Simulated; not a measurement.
VOF3

Input

```
crystal:
  lattice:
    - [5.343035, 0.0, 0.0]
    - [0.129588, 5.559556, 0.0]
    - [0.380407, 0.197165, 9.625193]
  atoms:
    - { symbol: V, position: [0.478944, 0.781318, 0.7734] }
    - { symbol: V, position: [0.035702, 0.533971, 0.527218] }
    - { symbol: V, position: [0.543086, 0.26309, 0.27646] }
    - { symbol: V, position: [0.021055, 0.035584, 0.020327] }
    - { symbol: O, position: [0.284007, 0.949041, 0.871531] }
    - { symbol: O, position: [0.211364, 0.695071, 0.625353] }
    - { symbol: O, position: [0.781061, 0.293531, 0.371192] }
    - { symbol: O, position: [0.196477, 0.192786, 0.113012] }
    - { symbol: F, position: [0.401443, 0.994333, 0.339109] }
    - { symbol: F, position: [0.763915, 0.789964, 0.86552] }
    - { symbol: F, position: [0.93056, 0.742252, 0.39932] }
    - { symbol: F, position: [0.056138, 0.735459, 0.082879] }
    - { symbol: F, position: [0.73452, 0.53881, 0.620575] }
    - { symbol: F, position: [0.563969, 0.502328, 0.151959] }
    - { symbol: F, position: [0.414595, 0.484632, 0.830698] }
    - { symbol: F, position: [0.297308, 0.450422, 0.377286] }
    - { symbol: F, position: [0.889472, 0.241289, 0.898527] }
    - { symbol: F, position: [0.099391, 0.234378, 0.583581] }
    - { symbol: F, position: [0.711343, 0.058714, 0.131021] }
    - { symbol: F, position: [0.585647, 0.983029, 0.641034] }
kpoints:
  mp_grid: { grid: [4, 4, 3] }
scf:
  occupations: { method: fermi_dirac, width: 0.02 }
hamiltonian:
  xc: r2scan
  pseudopotentials: { kind: paw }
output:
  forces: true
  stress: true
  populations: true
  efg:
    quadrupole_moments_barn: { V: -0.052, O: -0.02558 }
    contact_densities: true
  write_density: true
  write_potential: true
  elf: true
  volumetric_format: npy
```

Launched as:

```sh
dft run input.yaml --threads 1 --pin off --max-ram 2560MiB --backend cpu --events-out ev --progress --plain --runs-dir out
```

Below, planes, directions and counts refer to the conventional cell (a = 5.34 Å, b = 5.56 Å, c = 9.63 Å, α = 88.78°, β = 87.74°, γ = 88.66°).

Space group P1; a cell that goes back to a database of computed crystals (as listed there, or changed since), not necessarily the ambient phase; not relaxed (largest force 1.9 eV/Å); computed pressure about −8 GPa in this cell; computed without spin polarisation.

Computed with DFT, r2SCAN, plane-wave PAW, default files, scalar-relativistic.

The density is the valence pseudo-density of a PAW calculation; it isn't the true density close to the nuclei.

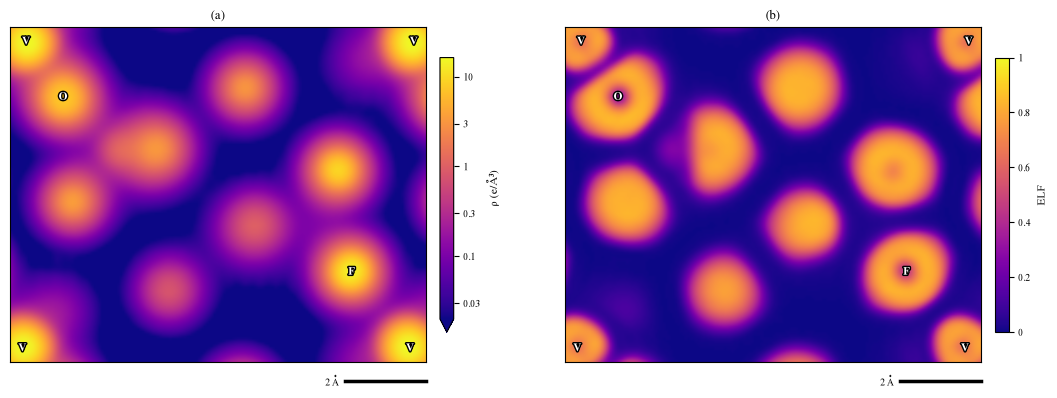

Figure 1. (a) valence pseudo-density; (b) ELF on the (110) plane of the conventional cell.

What do the fields say about this system?

The plane passes through V, O and F nuclei. Atoms just off the plane (V, 0.8 Å away, O, 0.5 Å away and F, 0.3 Å away) can leave unmarked features too. V–O (1.66 Å): ρ at the midpoint is about 1.6 e/Å³; the ELF peaks at about 0.75 in the valence shell of O, 0.5 Å from its nucleus, and is about 0.30 at the midpoint: no localised pair shows between them. Between the atoms the lowest density in this plane is 0.004 e/Å³. The features right at V lie inside the PAW spheres, where the map follows smoothed inner orbitals and isn't to be read closely.

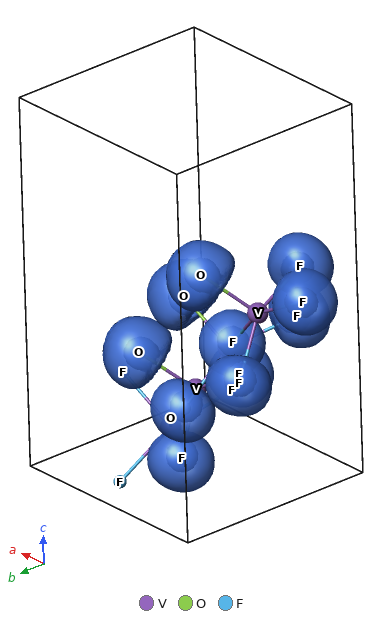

Figure 2. Isosurface of the ELF at 0.75 (blue), seen at an oblique angle. Core shells and regions of very low density are left out. Sticks mark near contacts.

Where are the electrons localised?

The ELF exceeds this value in twelve regions wrapped around F (the valence shell of each) and four regions wrapped around O (the valence shell of each), counted in one cell of 20 atoms. Regions shared between cells count once. Profiles from the grid: V–O (1.61 Å): the ELF peaks at about 0.75 in the valence shell of O, 0.5 Å from its nucleus, and is about 0.35 at the midpoint. V–F (1.77 Å): the ELF peaks at about 0.75 in the valence shell of F, 0.5 Å from its nucleus, and is about 0.20 at the midpoint; no localised pair shows between them.

Does the calculation give a band gap?

It is gapped, with a Kohn–Sham gap of 3.0 eV at the computed k-points, an upper bound to the gap of this method.

Time and hardware: the run behind this (20 atoms in its input) took 4.6 min on one thread of Arm Neoverse V2. The host was shared, so the time is rough. The program was a development build.
